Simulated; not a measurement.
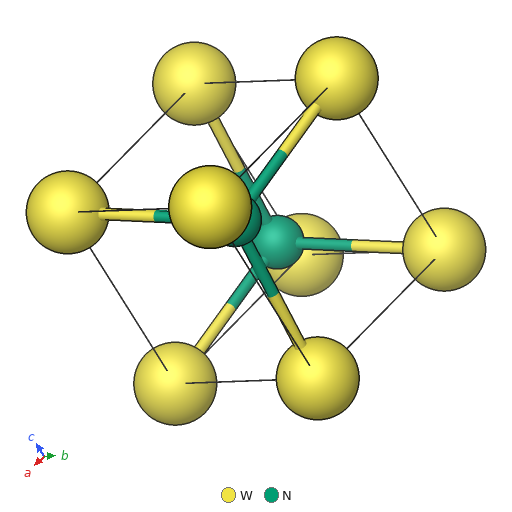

System: WN₂, space group R-3m (No. 166). The picture shows the cell.

Structure:
```xyz
3
Lattice="1.4958 0.8636 5.1822 -1.4958 0.8636 5.1822 0.0000 -1.7272 5.1822" Properties=species:S:1:pos:R:3 pbc="T T T"
W     0.0000    0.0000    0.0000
N     0.0000    0.0000    4.1448
N     0.0000    0.0000   11.4018
```

Computed with an electronic-structure code: deformation of a crystal at fixed volume, lengths along the axis scaled against those across it, fractional coordinates fixed, by plane-wave density functional theory with PAW datasets, free energies less that of the undisturbed cell; scalar-relativistic. Level: PBEsol, no spin polarisation.

wave cutoff 420 eV; k mesh 12×12×12; occupations Gaussian; smearing width 0.03 eV; k shift (0, 0, 0) (mesh steps); start relaxed; path axial; axis direction (0, 0, 1) (Cartesian unit vector).

Describe the result: the energy change against relative axial ratio. The relative axial ratio takes the values 0.80, 0.85, 0.92, 0.96, 1.00, 1.05, 1.10, 1.20, 1.30.

The energy change is 218 meV/atom at relative axial ratio 0.80 and 412 meV/atom at 1.30; the lowest computed point is at relative axial ratio 1.00 (0 meV/atom), and no other minimum shows.

| axial ratio relative to the start | energy change (meV/atom) |
| --- | --- |
| 0.80 | 218 |
| 0.85 | 121 |
| 0.92 | 34 |
| 0.96 | 8 |
| 1.00 | 0 |
| 1.05 | 13 |
| 1.10 | 50 |
| 1.20 | 193 |
| 1.30 | 412 |

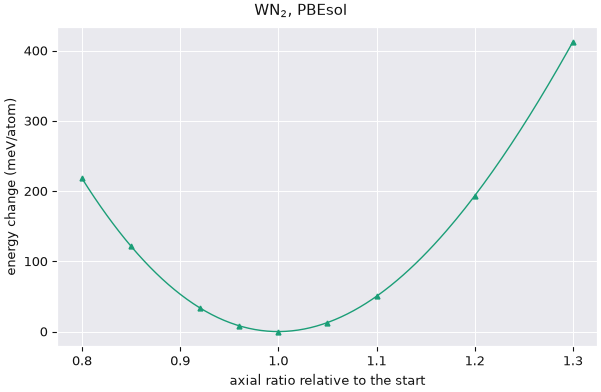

Keep in mind: gap closes along the scan on a mesh chosen for the insulator; narrow smearing for a metal; the atomic fractions, and in a volume scan the shape, are frozen while scaling, which makes layered, chain and framework solids too stiff.

Time and hardware: 9 of the runs behind this (PBEsol single point; inputs of 3 atoms) took 5.6 to 11 s of wall time each (median 6.7 s), on one thread of Arm Neoverse V1. Launch command: `dft run input.yaml --threads 1 --pin off --max-ram 2560MiB --backend cpu --events-out ev --progress --plain --runs-dir out`. The hosts were shared, so the times are rough. The program was a development build.
